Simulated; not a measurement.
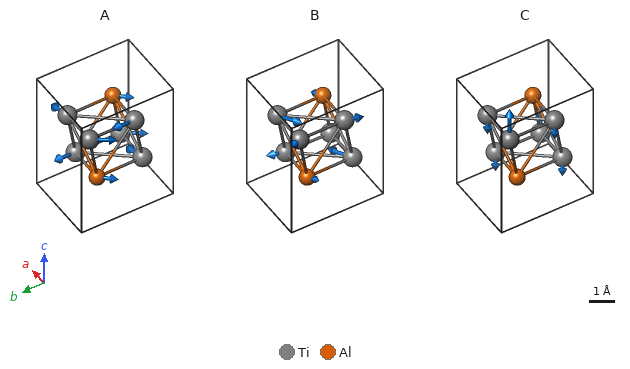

Modes of solid Ti₃Al, space group P6₃/mmc (No. 194), at the zone centre (one member of each degenerate set). The blue arrows give the relative displacements of the atoms. Style: ball-and-stick. Shown: the cell of the calculation, from a free direction.

Theory: DFT PBE, scalar-relativistic, plane waves, PAW.

Question: Give the symmetry species and the selection rules of each.

Answer: A is E₁u, infrared-active by symmetry (251 cm⁻¹). B is E₂g, Raman-active by symmetry (147 cm⁻¹). C is E₂u, silent by symmetry (neither infrared- nor Raman-active) (216 cm⁻¹). The crystal has a centre of inversion, so no mode is both. In a metal the free carriers screen the infrared response.

Timing: the PBE phonon run behind this needed 8.1 min (wall time) on 2 threads of Intel Xeon at 2.7 GHz, with a peak memory of 1.8 GiB. The host was shared with other jobs. The program was a development build.
